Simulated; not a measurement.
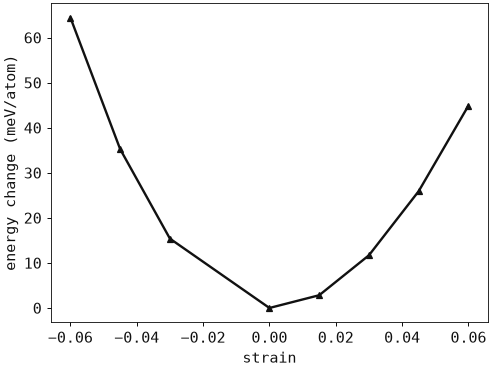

Plotted: energy change against strain.

Calculation: homogeneous strain of a crystal along one Voigt pattern with engineering shear, fractional coordinates fixed, by plane-wave density functional theory with PAW datasets, free energies less that of the undisturbed cell, pressure positive in compression; scalar-relativistic. Level: r2SCAN, no spin polarisation.

For which of these solids was it computed?
A. GaN, P6_3mc (No. 186), 11.3 Å³/atom, strain pattern [1, 0, 0, 0, 0, 0]
B. MoP₄, C2/c (No. 15), 16.3 Å³/atom, strain pattern [0, 0, 0, 0, 0, 1]
C. AlRu, Pm-3m (No. 221), 13.3 Å³/atom, strain pattern [1, -1, 0, 0, 0, 0]

A, GaN: energy change from 0.00 meV/atom to 64.45 meV/atom. The others give: AlRu, energy change from 0 meV/atom to 392 meV/atom; MoP₄, energy change from 0.00 meV/atom to 14.92 meV/atom.

For GaN, limits of the calculation: reference crystal is not relaxed.

Timing: 26 of the runs behind this (r2SCAN single point; inputs of 2 to 10 atoms) needed 5.3 s to 2.9 min of wall time each (median 65 s), on 1 to 2 threads of various AMD EPYC and Intel Xeon processors. The hosts were shared with other jobs. The program was a development build.
